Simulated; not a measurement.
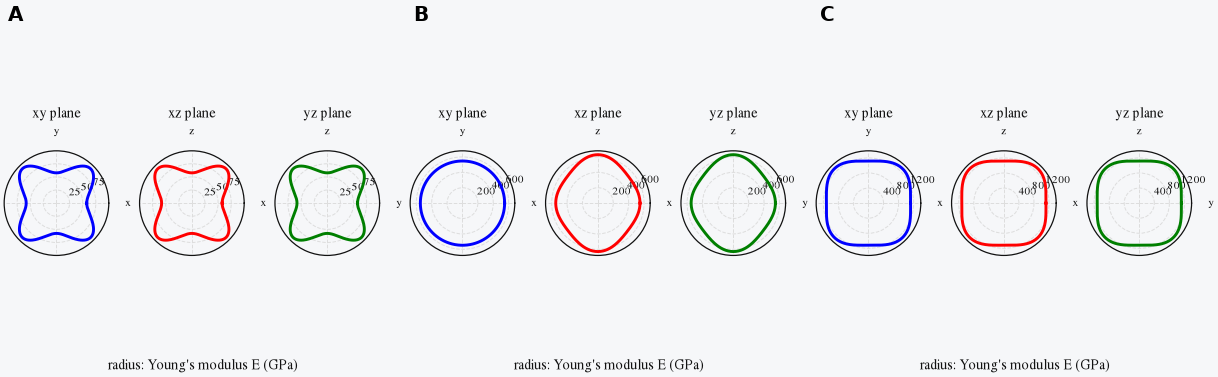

Each panel shows the Young's modulus as a function of direction in the xy, xz and yz planes for one of these solids: C, Fd-3m (No. 227), 5.4 Å³/atom, ions relaxed; GaSb, F-43m (No. 216), 23.1 Å³/atom, ions relaxed; Ru, P6_3/mmc (No. 194), 13.2 Å³/atom, ions relaxed.

Computed with an electronic-structure code: elastic stress-strain coefficients at zero temperature from small strains of the given cell, Voigt order xx yy zz yz xz xy, Cartesian axes of the cell vectors; plane waves with PAW datasets, Γ-centred k mesh. Level: PBEsol, no spin polarisation.

### Match the panels to the solids.

A is GaSb (E along x, y, z: 57.7, 57.7, 57.7 GPa); B is Ru (E along x, y, z: 547, 547, 629 GPa); C is C (E along x, y, z: 1120, 1120, 1120 GPa).

For GaSb, limits of the calculation: a crossing between the sampled k points may be missed; gap may have closed between mesh points.

For Ru, limits of the calculation: metal sensitive to the k mesh.

Run times: 3 timed runs behind this (PBEsol elastic-constant; inputs of 2 atoms) took 8.1 s to 3 min of wall time each, on one thread of AMD EPYC 9R45 (Zen 5) or Intel Xeon Platinum 8488C (Sapphire Rapids). The hosts were shared, so the times are rough. The program was a development build.
